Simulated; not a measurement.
**Two runs on Hf$_{3}$N$_{2}$**

System: Hf$_{3}$N$_{2}$ (R3m, 5 atoms in the cell).
Method of run 1: DFT PBEsol, scalar-relativistic, plane waves, PAW, no spin polarisation.

The structure derives from a Materials Project entry. Text and figures count atoms from 1; the logs count them from 0 in places.

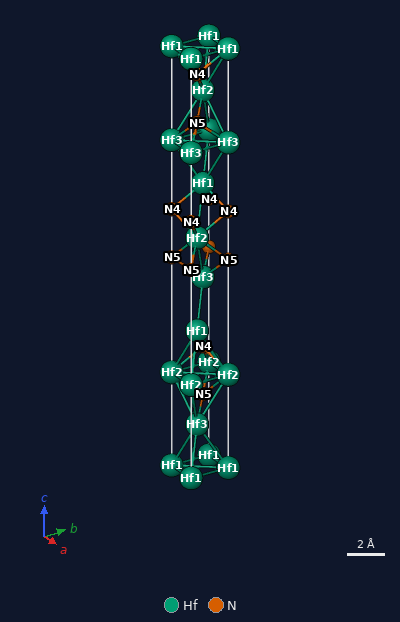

**Figure 1.** The structure as given in the input (ball-and-stick view of the cell 3 times as large as that of the calculation, set on its symmetry axes, seen slightly off an axis; atoms are numbered from 1 in the order of the input).

**The input, run 1**
```yaml
crystal:
  lattice:
    - [1.594030058, 0.9203136831, 7.9652816906]
    - [-1.594030058, 0.9203136831, 7.9652816906]
    - [0.0, -1.8406273662, 7.9652816906]
  atoms:
    - { symbol: Hf, position: [0.999074, 0.999074, 0.999074] }
    - { symbol: Hf, position: [0.776915, 0.776915, 0.776915] }
    - { symbol: Hf, position: [0.222894, 0.222894, 0.222894] }
    - { symbol: "N", position: [0.387516, 0.387516, 0.387516] }
    - { symbol: "N", position: [0.502501, 0.502501, 0.502501] }
basis:
  ecutwfc: 420
kpoints:
  mp_grid: { grid: [6, 6, 6] }
hamiltonian:
  xc: pbesol
scf:
  occupations: { method: gaussian, width: 0.1 }
output:
  forces: true
  stress: true
  eigenvalues: true
```

Command:
```bash
dft run input.yaml --threads 1 --pin off --max-ram 2560MiB --backend cpu --events-out ev --progress --plain --runs-dir out
```

Hardware: 1 thread of Intel Xeon @ 2.70GHz, 189 GiB of memory available, shared host.

**Output, shortened to warnings, some set-up lines, iterations and results (run 1)**
```
Basis set: ecut = 420 eV, 1383 PW (Γ), FFT grids on a1−a3, a2−a3, a3, exchange–correlation on 48×48×120 points (8 copies of the dense FFT grid, shifted against one another)
Symmetry: 6 space group operations
k-points: 32 of 216 (time reversal used)
Initial density: superposition of atomic densities (neutral atoms: chi_scale 0, normalization atom), corrected by the library's trained network
[...]
SCF iter   1: F=—  HF=-47558.445939 eV  |F-HF|=—  |Δ(HF+E_count)|=         —  Δρ=9.65e-3  dr2=1.87e-1  ethr=1.77e-3  ⟨swp⟩=4.5  Hψ=4949  notcnv=0  defer=7
SCF iter   2: F=—  HF=-47558.429043 eV  |F-HF|=—  |Δ(HF+E_count)|=   1.69e-2  Δρ=4.53e-3  dr2=5.48e-2  ethr=2.12e-4  ⟨swp⟩=1.1  Hψ=1956  notcnv=0  defer=27
SCF iter   3: F=—  HF=-47558.423174 eV  |F-HF|=—  |Δ(HF+E_count)|=   5.87e-3  Δρ=1.87e-3  dr2=1.04e-2  ethr=6.22e-5  ⟨swp⟩=1.9  Hψ=1638  notcnv=0  defer=27
SCF iter   4: F=—  HF=-47558.421841 eV  |F-HF|=—  |Δ(HF+E_count)|=   1.33e-3  Δρ=9.03e-4  dr2=8.28e-4  ethr=1.18e-5  ⟨swp⟩=2.0  Hψ=2370  notcnv=0  defer=27
SCF iter   5: F=—  HF=-47558.421128 eV  |F-HF|=—  |Δ(HF+E_count)|=   7.13e-4  Δρ=4.86e-4  dr2=1.70e-4  ethr=9.41e-7  ⟨swp⟩=2.1  Hψ=2759  notcnv=0  defer=27
SCF iter   6: F=—  HF=-47558.421103 eV  |F-HF|=—  |Δ(HF+E_count)|=   2.56e-5  Δρ=1.63e-4  dr2=2.39e-5  ethr=1.93e-7  ⟨swp⟩=2.0  Hψ=2982  notcnv=0  defer=27
SCF iter   7: F=—  HF=-47558.421083 eV  |F-HF|=—  |Δ(HF+E_count)|=   1.97e-5  Δρ=6.20e-5  dr2=3.54e-6  ethr=2.72e-8  ⟨swp⟩=2.3  Hψ=3098  notcnv=0  defer=41
SCF iter   8: F=—  HF=-47558.421083 eV  |F-HF|=—  |Δ(HF+E_count)|=   1.50e-7  Δρ=3.21e-5  dr2=9.60e-7  ethr=4.02e-9  ⟨swp⟩=2.7  Hψ=3135  notcnv=0  defer=42
SCF iter   9: F=—  HF=-47558.421082 eV  |F-HF|=—  |Δ(HF+E_count)|=   1.22e-6  Δρ=1.35e-5  dr2=2.01e-7  ethr=1.09e-9  ⟨swp⟩=2.3  Hψ=2886  notcnv=0  defer=42
SCF iter  10: F=-47558.421082 eV  HF=-47558.421082 eV  |F-HF|=3.26e-8  |Δ(HF+E_count)|=   1.13e-7  Δρ=5.56e-6  dr2=2.88e-8  ethr=1.14e-10  ⟨swp⟩=11.2  Hψ=8804  notcnv=0
SCF 1 converged in 10 iterations: F = -47558.421082 eV  dr2 = 2.88e-8
SCF converged after 10 iterations
Free energy (F): -47558.421082 eV
Harris-Foulkes:  -47558.421082 eV  (|F-HF|=3.26e-8)
Internal energy: -47558.407622 eV  (E = F + TS)
E sigma→0 (E₀):  -47558.414352 eV
Entropy (-TS):   -0.013460 eV (-2.692 meV/atom)
Fermi energy:    21.312823 eV
--- Per-component energies (eV) ---
  E_band       = 324.579514
  E_kinetic    = 1531.800766
  E_local      = -14869.003216  (includes V_loc(G=0)·N_el)
  E_nonlocal   = -3624.612967
  E_hartree    = 7007.571491
  E_xc         = -1013.481711
  E_vxc        = -951.966075  (∫ρ·V_xc dr)
  E_paw        = -20665.426788  (= ΣΔE_a)
  E_vpaw       = 4223.213509  (= ΣTr[D̂ρ^β])
  E_aug_tail   = 0.000180  (compensation charges beyond the density's cutoff)
  E_ewald      = -15929.064848
  E_core_change = 3.809472  (= ΣΔE_core)
  E_smearing   = -0.013460  (= −TS)
  E_closure    = -0.000000  (closes the sum)
  Σ components = -47558.421082   (vs F -47558.421082, Δ=0.00e0)
--- Forces (eV/Å), atoms counted from 1 ---
  atom   1  Hf     0.00000000    -0.00000000     0.25455041
  atom   2  Hf     0.00000000     0.00000000     0.05278427
  atom   3  Hf     0.00000000    -0.00000000    -0.32559991
  atom   4  N      0.00000000     0.00000000    -0.05916593
  atom   5  N      0.00000000     0.00000000     0.07751409
  max |Σ_I F_I| component: 8.29e-5 eV/Å
--- Stress (GPa, compression-positive) ---
       -5.855803       0.000000      -0.000000
        0.000000      -5.855803      -0.000000
       -0.000000      -0.000000      -6.791863
  P = ⅓ Tr σ = -6.1678 GPa (-61.678 kbar)
```

Run 2 used a changed input.

**The two runs side by side**

```csv
quantity,run 1,run 2
outcome,converged,converged
free energy per atom (eV),−9511.6842,−9511.6797
"energy per atom, smearing taken to zero (eV)",−9511.6829,−9511.6784
gap on the mesh (eV),0.00,0.00
pressure (GPa),−6.17,−6.14
largest force (eV/Å),0.326,0.286
SCF iterations,10,10
irreducible k-points,32,189
plane waves at Γ,1383,1383
wall time (shared host),14 s,94 s
```

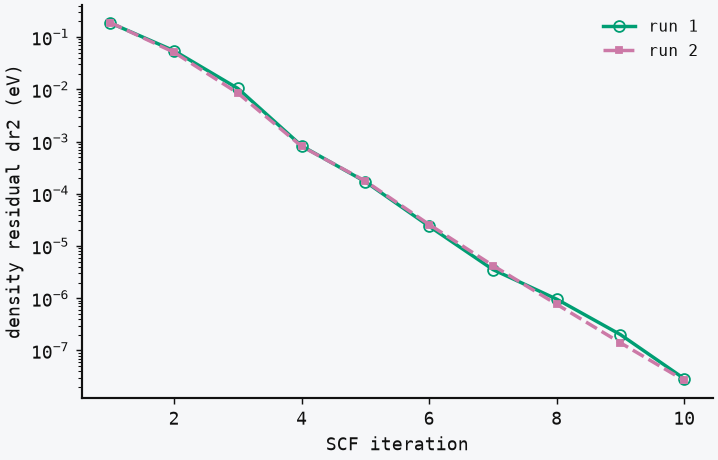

**Figure 2.** Convergence of the two runs: density residual dr2 against the SCF iteration. Run 1 takes 10 iterations in all, and run 2 takes 10.

Which change of the input explains these differences?

The change (lines with − go, lines with + come):
```diff
-  mp_grid: { grid: [6, 6, 6] }
+  mp_grid: { grid: [12, 12, 12] }
+  populations: true
```

The free energy of run 2 is 4.5 meV per atom higher, which measures how much it depends on this numerical setting. The largest force goes from 0.326 to 0.286 eV/Å. The number of SCF iterations is the same. The irreducible k-points go from 32 to 189. On the same kind of shared host run 2 took about 7 times as long.

**Output, shortened to warnings, some set-up lines, iterations and results (run 2)**
```
Basis set: ecut = 420 eV, 1383 PW (Γ), FFT grids on a1−a3, a2−a3, a3, exchange–correlation on 48×48×120 points (8 copies of the dense FFT grid, shifted against one another)
Symmetry: 6 space group operations
k-points: 189 of 1728 (time reversal used)
Initial density: superposition of atomic densities (neutral atoms: chi_scale 0, normalization atom), corrected by the library's trained network
[...]
SCF iter   1: F=—  HF=-47558.422364 eV  |F-HF|=—  |Δ(HF+E_count)|=         —  Δρ=9.49e-3  dr2=1.90e-1  ethr=1.77e-3  ⟨swp⟩=4.4  Hψ=29160  notcnv=0  defer=48
SCF iter   2: F=—  HF=-47558.405875 eV  |F-HF|=—  |Δ(HF+E_count)|=   1.65e-2  Δρ=4.43e-3  dr2=5.11e-2  ethr=2.16e-4  ⟨swp⟩=1.0  Hψ=11542  notcnv=0  defer=163
SCF iter   3: F=—  HF=-47558.400567 eV  |F-HF|=—  |Δ(HF+E_count)|=   5.31e-3  Δρ=1.80e-3  dr2=8.47e-3  ethr=5.80e-5  ⟨swp⟩=1.9  Hψ=9693  notcnv=0  defer=163
SCF iter   4: F=—  HF=-47558.399370 eV  |F-HF|=—  |Δ(HF+E_count)|=   1.20e-3  Δρ=8.92e-4  dr2=8.09e-4  ethr=9.63e-6  ⟨swp⟩=2.0  Hψ=13901  notcnv=0  defer=163
SCF iter   5: F=—  HF=-47558.398744 eV  |F-HF|=—  |Δ(HF+E_count)|=   6.26e-4  Δρ=4.61e-4  dr2=1.75e-4  ethr=9.19e-7  ⟨swp⟩=2.0  Hψ=16092  notcnv=0  defer=163
SCF iter   6: F=—  HF=-47558.398714 eV  |F-HF|=—  |Δ(HF+E_count)|=   3.02e-5  Δρ=1.53e-4  dr2=2.58e-5  ethr=1.99e-7  ⟨swp⟩=2.0  Hψ=17580  notcnv=0  defer=163
SCF iter   7: F=—  HF=-47558.398690 eV  |F-HF|=—  |Δ(HF+E_count)|=   2.43e-5  Δρ=6.87e-5  dr2=4.23e-6  ethr=2.94e-8  ⟨swp⟩=2.0  Hψ=17017  notcnv=0  defer=260
SCF iter   8: F=—  HF=-47558.398689 eV  |F-HF|=—  |Δ(HF+E_count)|=   7.58e-7  Δρ=2.94e-5  dr2=7.65e-7  ethr=4.80e-9  ⟨swp⟩=2.7  Hψ=18454  notcnv=0  defer=272
SCF iter   9: F=—  HF=-47558.398688 eV  |F-HF|=—  |Δ(HF+E_count)|=   1.05e-6  Δρ=1.18e-5  dr2=1.40e-7  ethr=8.70e-10  ⟨swp⟩=2.6  Hψ=17833  notcnv=0  defer=279
SCF iter  10: F=-47558.398688 eV  HF=-47558.398688 eV  |F-HF|=3.67e-8  |Δ(HF+E_count)|=   4.63e-8  Δρ=5.40e-6  dr2=2.67e-8  ethr=1.14e-10  ⟨swp⟩=11.6  Hψ=51312  notcnv=0
SCF 1 converged in 10 iterations: F = -47558.398688 eV  dr2 = 2.67e-8
SCF converged after 10 iterations
Free energy (F): -47558.398688 eV
Harris-Foulkes:  -47558.398688 eV  (|F-HF|=3.67e-8)
Internal energy: -47558.384819 eV  (E = F + TS)
E sigma→0 (E₀):  -47558.391753 eV
Entropy (-TS):   -0.013869 eV (-2.774 meV/atom)
Fermi energy:    21.308065 eV
--- Per-component energies (eV) ---
  E_band       = 324.683128
  E_kinetic    = 1531.860563
  E_local      = -14869.121072  (includes V_loc(G=0)·N_el)
  E_nonlocal   = -3624.619099
  E_hartree    = 7007.654891
  E_xc         = -1013.482014
  E_vxc        = -951.967121  (∫ρ·V_xc dr)
  E_paw        = -20665.422892  (= ΣΔE_a)
  E_vpaw       = 4223.221326  (= ΣTr[D̂ρ^β])
  E_aug_tail   = 0.000180  (compensation charges beyond the density's cutoff)
  E_ewald      = -15929.064848
  E_core_change = 3.809472  (= ΣΔE_core)
  E_smearing   = -0.013869  (= −TS)
  E_closure    = -0.000000  (closes the sum)
  Σ components = -47558.398688   (vs F -47558.398688, Δ=0.00e0)
--- Forces (eV/Å), atoms counted from 1 ---
  atom   1  Hf     0.00000000    -0.00000000     0.22288803
  atom   2  Hf     0.00000000     0.00000000     0.02481560
  atom   3  Hf     0.00000000     0.00000000    -0.28604101
  atom   4  N      0.00000000     0.00000000    -0.00330992
  atom   5  N      0.00000000     0.00000000     0.04172343
  max |Σ_I F_I| component: 7.61e-5 eV/Å
--- Stress (GPa, compression-positive) ---
       -5.773416       0.000000      -0.000000
        0.000000      -5.773416      -0.000000
       -0.000000      -0.000000      -6.887158
  P = ⅓ Tr σ = -6.1447 GPa (-61.447 kbar)
--- Löwdin populations: 5 sites ---
  site symbol       q [e]
     0     Hf     25.6172
     1     Hf     25.3295
     2     Hf     25.5562
     3      N      5.6202
     4      N      5.6382
  spilling = 0.002712 (of n_electrons = 88.000000)
```

For both runs: Spin–orbit coupling is left out, which matters for Hf. For run 1: The cell is under a tension of 6.2 GPa at this level, so it is not at its equilibrium volume. For run 2: The cell is under a tension of 6.1 GPa at this level, so it is not at its equilibrium volume.
